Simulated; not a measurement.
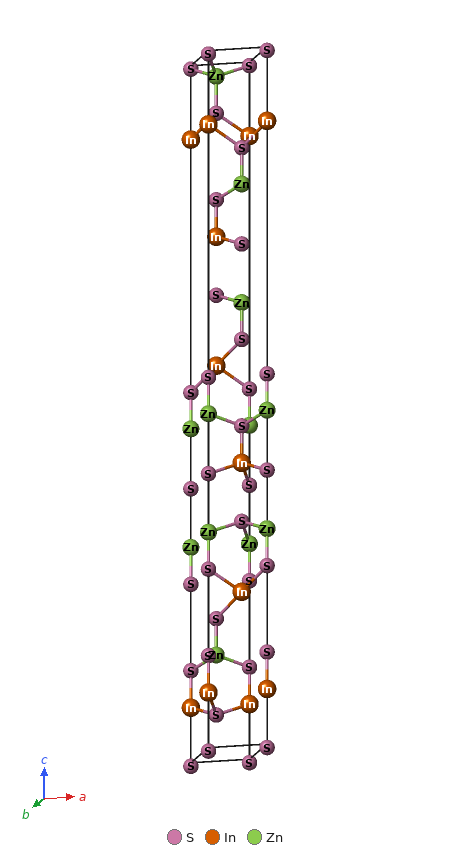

A ball-and-stick rendering, viewed from a general direction. One conventional unit cell is framed, with atoms on its boundary repeated.

The composition is Zn₂In₂S₅.

**What is the coordination of Zn?**

Four S in a tetrahedral arrangement.

**What kind of network do the bonds form?**

The contacts within bonding distance build Zn2In2S5 layers parallel to (001).

Note that this is a structure as deposited in the Crystallography Open Database, scaled to 98.3 % of the listed volume, and that it hasn't been relaxed. A calculation with the program used it as input.

At this level of theory the cell isn't at rest (compressed, at 6 GPa and forces up to 1.5 eV/Å), so its distances can differ from those at equilibrium, the more so the softer the solid.

The run behind this (9 atoms in its input) took 78 s (wall time) on one thread (processor not recorded). The program was a development build.
